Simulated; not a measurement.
# Run report: Al24SiH3N24Cl, single-point calculation (part 1 of 2)

The run: single-point calculation of Al24SiH3N24Cl (slab, 53 atoms in the cell). Method and program: DFT PBE+D3(BJ), scalar-relativistic, plane waves, PAW, no spin polarisation.

The structure derives from an entry of the Crystallography Open Database. It belongs to a series of runs on one base structure; here: the whole at its places in the relaxed adsorbed structure.

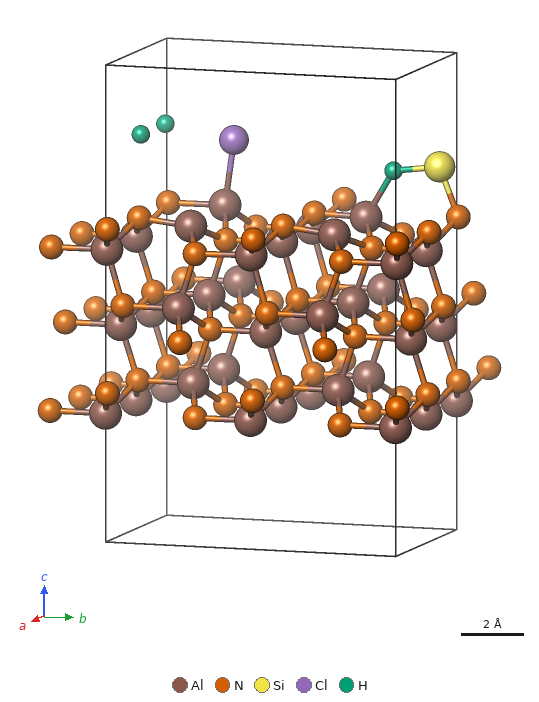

**Figure 1.** The input geometry (ball-and-stick view of the cell of the calculation, with the vacuum cut short, seen slightly off an axis; bonded neighbours outside the cell are drawn too).

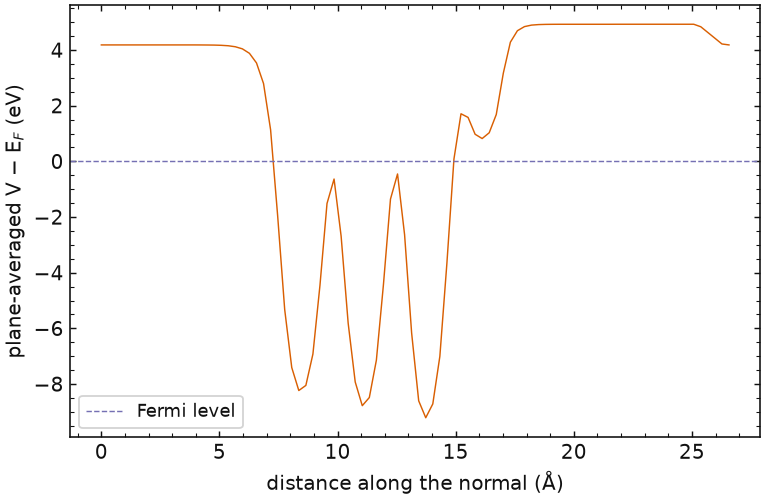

**Figure 2.** Plane average of the electrostatic potential energy of an electron across the cell, from the Fermi level. The vacuum level lies 4.93 eV above the Fermi level on the upper side and 4.19 eV on the lower.

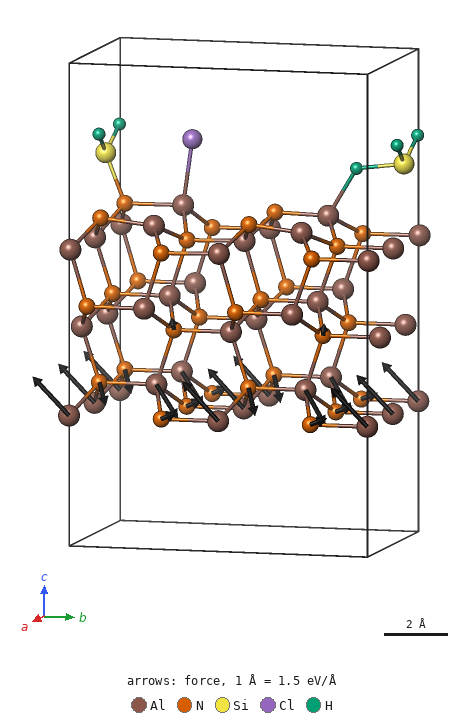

**Figure 3.** Forces on the atoms as black arrows (ball-and-stick view of the cell of the calculation, with the vacuum cut short, seen slightly off an axis); the smallest are left out. The largest act on Al2, Al4 (2.61 eV/Å); Al1, Al3 (2.60 eV/Å); Al11, Al12 (1.97 eV/Å); Al9 (1.97 eV/Å), among others. Atoms are counted from 1 in the order of the input and aren't labelled in the picture. The geometry is not a stationary point of this energy.

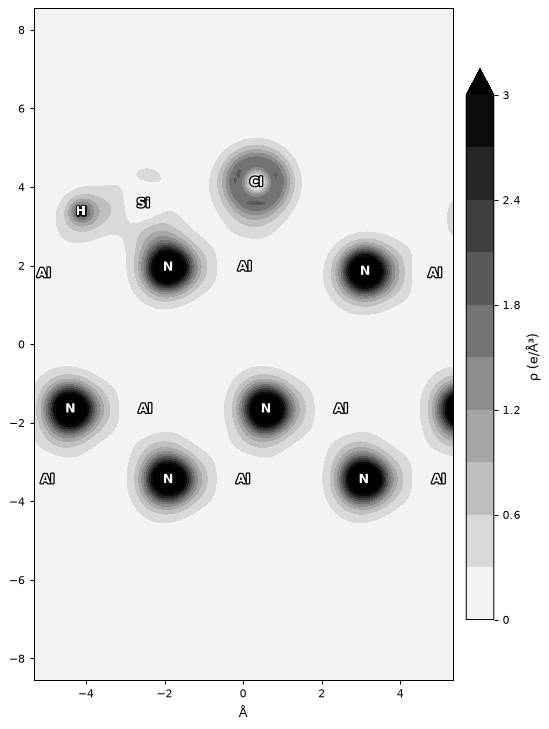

**Figure 4.** Valence electron density on the (100) plane of the calculation cell, a cut from vacuum to vacuum. Si–N (1.74 Å): ρ is about 1.1 e/Å³ halfway. Al–N (1.78 Å): ρ at the midpoint is about 0.82 e/Å³. Al–H (1.84 Å): ρ is about 0.25 e/Å³ halfway. Al–Cl (2.17 Å): ρ is about 0.66 e/Å³ halfway. Si–H (1.60 Å): ρ at the midpoint is about 0.58 e/Å³. The density dies away to nearly zero in the vacuum. In a PAW calculation such maps are meaningful between the atoms, not at the nuclei.

The input that produced these results follows, with the program's output.

## Input
```yaml
crystal:
  lattice:
    - [6.2188310381, 0.0, 0.0]
    - [0.0, 9.95756912, 0.0]
    - [0.0, 0.0, 26.8672766044]
  atoms:
    - { symbol: Al, position: [0.5, 0.9992212452, 0.2977599895] }
    - { symbol: Al, position: [0.5, 0.4992212452, 0.2977599895] }
    - { symbol: Al, position: [0.0, 0.9992212452, 0.2977599895] }
    - { symbol: Al, position: [0.0, 0.4992212452, 0.2977599895] }
    - { symbol: "N", position: [0.5, 0.3082787548, 0.2977599895] }
    - { symbol: "N", position: [0.5, 0.8082787548, 0.2977599895] }
    - { symbol: "N", position: [0.0, 0.3082787548, 0.2977599895] }
    - { symbol: "N", position: [0.0, 0.8082787548, 0.2977599895] }
    - { symbol: Al, position: [0.75, 0.2492212452, 0.3311690677] }
    - { symbol: Al, position: [0.75, 0.7492212452, 0.3311690677] }
    - { symbol: Al, position: [0.25, 0.2492212452, 0.3311690677] }
    - { symbol: Al, position: [0.25, 0.7492212452, 0.3311690677] }
    - { symbol: "N", position: [0.75, 0.0582787548, 0.3311690677] }
    - { symbol: "N", position: [0.75, 0.5582787548, 0.3311690677] }
    - { symbol: "N", position: [0.25, 0.0582787548, 0.3311690677] }
    - { symbol: "N", position: [0.25, 0.5582787548, 0.3311690677] }
    - { symbol: Al, position: [0.75, 0.9992212452, 0.397987224] }
    - { symbol: Al, position: [0.75, 0.4992212452, 0.397987224] }
    - { symbol: Al, position: [0.25, 0.9992212452, 0.397987224] }
    - { symbol: Al, position: [0.25, 0.4992212452, 0.397987224] }
    - { symbol: "N", position: [0.75, 0.3082787548, 0.397987224] }
    - { symbol: "N", position: [0.75, 0.8082787548, 0.397987224] }
    - { symbol: "N", position: [0.25, 0.3082787548, 0.397987224] }
    - { symbol: "N", position: [0.25, 0.8082787548, 0.397987224] }
    - { symbol: Al, position: [0.0014425019, 0.2510234892, 0.4305323891] }
    - { symbol: Al, position: [0.0010989377, 0.747440905, 0.4300134127] }
    - { symbol: Al, position: [0.4985308279, 0.2509843323, 0.4305656508] }
    - { symbol: Al, position: [0.4988984694, 0.7474675383, 0.4300306063] }
    - { symbol: "N", position: [0.001576431, 0.0595391255, 0.4307472479] }
    - { symbol: "N", position: [-0.0001933968, 0.55756265, 0.4301139831] }
    - { symbol: "N", position: [0.4984149957, 0.059513577, 0.4307704026] }
    - { symbol: "N", position: [0.5002182775, 0.5575585717, 0.4301233628] }
    - { symbol: Al, position: [-0.0083893198, 1.0022225575, 0.498297042] }
    - { symbol: Al, position: [0.0014546695, 0.5018381003, 0.5003680349] }
    - { symbol: Al, position: [0.508241131, 1.0022354777, 0.498348607] }
    - { symbol: Al, position: [0.4985510303, 0.5017903095, 0.5003938353] }
    - { symbol: "N", position: [0.0032497285, 0.3089335656, 0.4986972288] }
    - { symbol: "N", position: [0.0004094241, 0.812992162, 0.4981089464] }
    - { symbol: "N", position: [0.4964186772, 0.3088806841, 0.4987995566] }
    - { symbol: "N", position: [0.4995608559, 0.8129486278, 0.4981545738] }
    - { symbol: Al, position: [0.2496250552, 0.2535707982, 0.5326793008] }
    - { symbol: Al, position: [0.2498574882, 0.7400312394, 0.5264549146] }
    - { symbol: Al, position: [0.7499445421, 0.2409314069, 0.5230410325] }
    - { symbol: Al, position: [0.7500678099, 0.735988772, 0.5212190663] }
    - { symbol: "N", position: [0.2498577265, 0.0580416779, 0.5322446213] }
    - { symbol: "N", position: [0.2500050388, 0.561641236, 0.5283557186] }
    - { symbol: "N", position: [0.7499728691, 0.0626304153, 0.5300329217] }
    - { symbol: "N", position: [0.7500222149, 0.5596880935, 0.5287787367] }
    - { symbol: Si, position: [0.2491343947, -0.0062630863, 0.5926025909] }
    - { symbol: Cl, position: [0.2466173678, 0.2837232183, 0.6128042051] }
    - { symbol: H, position: [0.2499588826, -0.1651776882, 0.5850637982] }
    - { symbol: H, position: [0.0461307799, 0.0049123718, 0.6211441612] }
    - { symbol: H, position: [0.4511407931, 0.0056187633, 0.6214848849] }
basis:
  ecutwfc: 420
kpoints:
  mp_grid: { grid: [3, 2, 1] }
hamiltonian:
  xc: pbe
  dispersion: d3bj
scf:
  occupations: { method: gaussian, width: 0.05 }
output:
  forces: true
  eigenvalues: true
  write_density: true
  volumetric_format: npy
efield:
  axis: 3
  dipole_correction: true
  ramp_width: 0.04
```

Launch command:
```bash
dft run input.yaml --threads 4 --pin off --max-ram 12288MiB --backend cpu --events-out ev --progress --plain --runs-dir out
```

## What the program printed
```
Engine: dft, x86_64-unknown-linux-gnu
Pseudopotentials: kind: paw
Pseudopotential: Al, paw, valence charge 3, recommended cutoff 420 eV (normal), Al.paw
Pseudopotential: N, paw, valence charge 5, recommended cutoff 420 eV (normal), N.paw
Pseudopotential: Si, paw, valence charge 4, recommended cutoff 420 eV (normal), Si.paw
Pseudopotential: Cl, paw, valence charge 7, recommended cutoff 420 eV (normal), Cl.paw
Pseudopotential: H, paw, valence charge 1, recommended cutoff 420 eV (normal), H.paw
Functional definition: PBE
  parameter kappa = 0.804
  parameter beta = 0.06672455060314922
  exchange = pbe_x(kappa = kappa, mu = beta*pi^2/3)
  correlation = pbe_c(beta = beta)
Crystal: 53 atoms, lattice volume = 1663.741 Å³
Basis set: ecut = 420 eV, 32533 PW (Γ), exchange–correlation on 90×144×360 points (8 copies of the dense FFT grid, shifted against one another)
Bands: 156, of which v1, the nominal top of the filled ones, is band 103 counted from 1 (102 counted from 0)
Symmetry: 1 space group operations
Space group: P1 (ITA 1), of the structure as read, at distance tolerance 1.2e-4 Å
k-points: 4 of 6 (time reversal used)
Non-local potential: Al, projectors of the file, l = 0: 2, l = 1: 2, l = 2: 1
Non-local potential: N, projectors of the file, l = 0: 2, l = 1: 2, l = 2: 1
Non-local potential: Si, projectors of the file, l = 0: 2, l = 1: 2, l = 2: 2
Non-local potential: Cl, projectors of the file, l = 0: 2, l = 1: 2, l = 2: 2
Non-local potential: H, projectors of the file, l = 0: 2, l = 1: 1
PAW form: soft (Blöchl's): semilocal exchange-correlation on the pseudo side does not see the compensation charge
PAW one-centre angular grid: Al, 110 points (default); XC on 64 Gauss nodes
PAW one-centre angular grid: N, 110 points (default); XC on 64 Gauss nodes
PAW one-centre angular grid: Si, 110 points (default); XC on 64 Gauss nodes
PAW one-centre angular grid: Cl, 110 points (default); XC on 64 Gauss nodes
PAW one-centre angular grid: H, 110 points (default); XC on 64 Gauss nodes
Initial density: superposition of atomic densities (neutral atoms: chi_scale 0, normalization atom), corrected by the library's trained network
Initial wavefunctions: pseudopotential atomic-orbital guess
Functional: x = pbe(κ = 0.804, μ = 0.2195149727645171), c = pbe(β = 0.06672455060314922)
SCF iter   1: F=—  HF=-23940.997834 eV  |F-HF|=—  |Δ(HF+E_count)|=         —  Δρ=1.58e-3  dr2=8.55e-2  ethr=1.77e-3  p=-0.197 e·Å  D=-2.15e-2 V/Å  ΔV_dip=0.58 eV  dr2_dipole=3.02e-4  V_vac-E_F(+/−)=4.70/4.13 eV  ⟨swp⟩=8.0  Hψ=3476  notcnv=0  defer=151
efield: sawtooth ramp at fractional position 0.9396 (placed from the atoms, in the widest stretch of the axis that holds none; the zero of the levels goes with the place), width 0.0400; the density the first Hamiltonian is built on has a dipole p = -0.197 e·Å; the dipole correction subtracts the counter field D = -2.15e-2 V/Å, which shifts the + side's vacuum level by +0.58 eV against the − side's; the planar-averaged density in the ramp window peaks in size at 2.5e-6 e/Å³
preconditioner: auto → Resta (q_TF=auto, 1.926 Å⁻¹)  ε∞=2.3  [insulator: Δε(μ)=1.476 eV  Ē_g=11.663 eV  σ=0.050 eV  W_gap=1.00  n_scr=196 (ndim 8)  ℏωp=13.1 eV  f_vac=0.597  D(μ)=0.00/eV (n_scr^D=0)  ε∞_Penn≈2.3  vacuum switching on, ρ_ref=9.9e-3 e/Å³]
SCF iter   2: F=—  HF=-23940.990878 eV  |F-HF|=—  |Δ(HF+E_count)|=   6.96e-3  Δρ=9.38e-4  dr2=1.71e-2  ethr=4.15e-5  p=-0.229 e·Å  D=-2.49e-2 V/Å  ΔV_dip=0.67 eV  dr2_dipole=2.26e-7  V_vac-E_F(+/−)=4.84/4.17 eV  ⟨swp⟩=2.0  Hψ=1132  notcnv=0  defer=192
SCF iter   3: F=—  HF=-23940.992435 eV  |F-HF|=—  |Δ(HF+E_count)|=   1.56e-3  Δρ=5.38e-4  dr2=5.80e-3  ethr=8.31e-6  p=-0.237 e·Å  D=-2.58e-2 V/Å  ΔV_dip=0.69 eV  dr2_dipole=5.23e-5  V_vac-E_F(+/−)=4.87/4.17 eV  ⟨swp⟩=2.0  Hψ=768  notcnv=0  defer=192
SCF iter   4: F=—  HF=-23940.993075 eV  |F-HF|=—  |Δ(HF+E_count)|=   6.40e-4  Δρ=1.92e-4  dr2=7.02e-4  ethr=2.82e-6  p=-0.249 e·Å  D=-2.71e-2 V/Å  ΔV_dip=0.73 eV  dr2_dipole=1.00e-8  V_vac-E_F(+/−)=4.91/4.18 eV  ⟨swp⟩=2.0  Hψ=763  notcnv=0  defer=192
SCF iter   5: F=—  HF=-23940.993300 eV  |F-HF|=—  |Δ(HF+E_count)|=   2.25e-4  Δρ=7.13e-5  dr2=9.11e-5  ethr=3.41e-7  p=-0.252 e·Å  D=-2.74e-2 V/Å  ΔV_dip=0.74 eV  dr2_dipole=1.09e-6  V_vac-E_F(+/−)=4.92/4.19 eV  ⟨swp⟩=2.0  Hψ=818  notcnv=0  defer=192
SCF iter   6: F=—  HF=-23940.991746 eV  |F-HF|=—  |Δ(HF+E_count)|=   1.55e-3  Δρ=2.68e-5  dr2=1.12e-5  ethr=4.42e-8  p=-0.254 e·Å  D=-2.76e-2 V/Å  ΔV_dip=0.74 eV  dr2_dipole=5.03e-9  V_vac-E_F(+/−)=4.93/4.19 eV  ⟨swp⟩=2.0  Hψ=844  notcnv=0  defer=192
SCF iter   7: F=—  HF=-23940.991750 eV  |F-HF|=—  |Δ(HF+E_count)|=   4.08e-6  Δρ=1.01e-5  dr2=1.75e-6  ethr=5.43e-9  p=-0.254 e·Å  D=-2.76e-2 V/Å  ΔV_dip=0.74 eV  dr2_dipole=5.44e-9  V_vac-E_F(+/−)=4.93/4.19 eV  ⟨swp⟩=2.8  Hψ=791  notcnv=0  defer=192
SCF iter   8: F=—  HF=-23940.991752 eV  |F-HF|=—  |Δ(HF+E_count)|=   1.50e-6  Δρ=3.17e-6  dr2=1.77e-7  ethr=8.49e-10  p=-0.254 e·Å  D=-2.76e-2 V/Å  ΔV_dip=0.74 eV  dr2_dipole=5.83e-9  V_vac-E_F(+/−)=4.93/4.19 eV  ⟨swp⟩=2.2  Hψ=767  notcnv=0  defer=192
SCF iter   9: F=-23940.991752 eV  HF=-23940.991752 eV  |F-HF|=2.46e-8  |Δ(HF+E_count)|=   2.73e-7  Δρ=1.14e-6  dr2=1.84e-8  ethr=4.85e-11  p=-0.254 e·Å  D=-2.76e-2 V/Å  ΔV_dip=0.74 eV  dr2_dipole=2.80e-11  V_vac-E_F(+/−)=4.93/4.19 eV  ⟨swp⟩=33.5  Hψ=5618  notcnv=0
SCF 1 converged in 9 iterations: F = -23940.991752 eV  dr2 = 1.84e-8
  greatest PAW one-centre occupation: 0.909 electrons in one spin orbital (limit 2), on the Cl atom at site 49 (counted from 0), in its partial waves of l = 0
SCF converged after 9 iterations
Free energy (F): -23940.991752 eV
Harris-Foulkes:  -23940.991752 eV  (|F-HF|=2.46e-8)
Internal energy: -23940.991752 eV  (E = F + TS)
E sigma→0 (E₀):  -23940.991752 eV
Fermi energy:    -0.344525 eV
Dipole field:    D = -0.027641 V/Å  (p = -0.254138 e·Å, saw-weighted, corrected)
Work function:   Φ+ = 4.9283 eV   Φ− = 4.1857 eV
Levels:          The Fermi level and band energies are counted from a zero that moves with the ramp; work functions are not
--- Per-component energies (eV) ---
  E_band       = -1386.744526
  E_kinetic    = 4034.581239
  E_local      = -131960.097535  (includes V_loc(G=0)·N_el)
  E_nonlocal   = 1392.015360
  E_hartree    = 64241.078782
  E_xc         = -2618.227699
  E_vxc        = -2773.789878  (∫ρ·V_xc dr)
  E_paw        = -15454.618879  (= ΣΔE_a)
  E_vpaw       = -556.645285  (= ΣTr[D̂ρ^β])
  E_aug_tail   = -0.001378  (compensation charges beyond the density's cutoff)
  E_efield     = 0.003512  (sawtooth field / dipole correction)
  E_vefield    = -4.963143  (∫n·V_field dr)
  E_ewald      = 56434.648965
  E_disp       = -10.374119  (pairwise vdW)
  E_smearing   = -0.000000  (= −TS)
  E_closure    = 0.000000  (closes the sum)
  Σ components = -23940.991752   (vs F -23940.991752, Δ=0.00e0)
```

Timing: the PBE+D3(BJ) single point behind this (53 atoms in its input) took 33 s of wall time on 4 threads of Intel Xeon Platinum 8488C (Sapphire Rapids), with a peak memory of 4 GiB. The host was shared, so the time is rough. The program was a development build.
